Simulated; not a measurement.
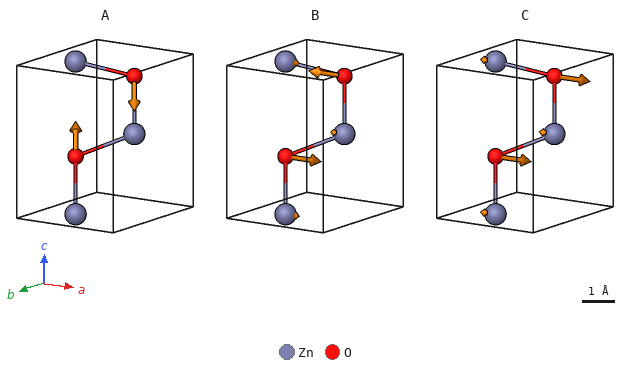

Modes of a crystal of ZnO, space group P6₃mc (No. 186), at the zone centre (one member of each degenerate set). The orange arrows give the relative displacements of the atoms. Style: ball-and-stick. Shown: the cell of the calculation, from a free direction.

Method: DFT PBE, scalar-relativistic, plane waves, PAW.

Frequencies are those without the non-analytic (LO–TO) term.

**Give the symmetry species and the selection rules of each.**

A is B₁, silent by symmetry (neither infrared- nor Raman-active) (508 cm⁻¹). B is E₂, Raman-active by symmetry (394 cm⁻¹). C is E₁, infrared- and Raman-active by symmetry (364 cm⁻¹).

The PBE phonon run behind this took 66 s of wall time on 2 threads of Arm Neoverse V1, with a peak memory of 0.56 GiB. The host was shared with other jobs. The program was a development build.
